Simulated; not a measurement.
System: Te₂Mo (space group P6_3/mmc).

Calculation: plane-wave DFT, spinors without magnetism; energies at scaled volumes of the given cell, shape and fractions fixed, counted from the fit's minimum, third-order Birch-Murnaghan fit. All runs: no spin polarisation.

- k mesh: 9×9×2
- occupations: Fermi–Dirac
- smearing width: 0.05 eV
- potentials: built-in PAW
- wave cutoff: 420 eV
- density cutoff: 1680 eV

What does the calculation give for the pressure against volume, with one curve for each functional? The cases: PBE + spin-orbit; PBEsol + spin-orbit; LDA + spin-orbit.

The fitted equilibrium volumes, smallest first, are LDA + spin-orbit 24.258, PBEsol + spin-orbit 24.714, PBE + spin-orbit 25.734 Å³/atom. The fitted bulk moduli, smallest first, are PBE + spin-orbit 92.6, PBEsol + spin-orbit 103.9, LDA + spin-orbit 109.4 GPa. For PBE + spin-orbit, the pressure falls from 10.54 GPa at volume 23.47 Å³/atom to −2.42 GPa at 26.46 Å³/atom, and changes sign near 25.74 Å³/atom. For PBEsol + spin-orbit, the pressure falls from 6.06 GPa at volume 23.47 Å³/atom to −6.07 GPa at 26.46 Å³/atom, and changes sign near 24.72 Å³/atom.

PBE + spin-orbit:
| volume (Å³/atom) | pressure (GPa) |
| --- | --- |
| 23.47 | 10.54 |
| 23.97 | 7.75 |
| 24.47 | 5.25 |
| 24.96 | 3.01 |
| 25.46 | 1.00 |
| 25.96 | −0.81 |
| 26.46 | −2.42 |

PBEsol + spin-orbit:
| volume (Å³/atom) | pressure (GPa) |
| --- | --- |
| 23.47 | 6.06 |
| 23.97 | 3.43 |
| 24.47 | 1.08 |
| 24.96 | −1.02 |
| 25.46 | −2.90 |
| 25.96 | −4.58 |
| 26.46 | −6.07 |

LDA + spin-orbit:
| volume (Å³/atom) | pressure (GPa) |
| --- | --- |
| 23.47 | 3.91 |
| 23.97 | 1.36 |
| 24.47 | −0.92 |
| 24.96 | −2.94 |
| 25.46 | −4.75 |
| 25.96 | −6.37 |
| 26.46 | −7.80 |

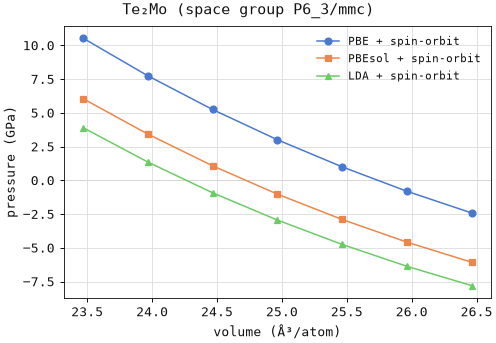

Keep in mind: the atomic fractions, and in a volume scan the shape, are frozen while scaling, which makes layered, chain and framework solids too stiff.

Wall time of the runs with 6 atoms in the input: LDA single point with spin-orbit coupling (7 runs), 38 to 63 s each; PBEsol single point with spin-orbit coupling (7 runs), 38 to 67 s each; PBE single point with spin-orbit coupling (7 runs), 44 to 49 s each; LDA equation of state with spin-orbit coupling, 5.5 min; PBEsol equation of state with spin-orbit coupling, 5.5 min; PBE equation of state with spin-orbit coupling, 5.5 min. They ran on 2 threads of Arm Neoverse V1. This isn't a like-for-like benchmark. The hosts were shared with other jobs. The program was a development build.
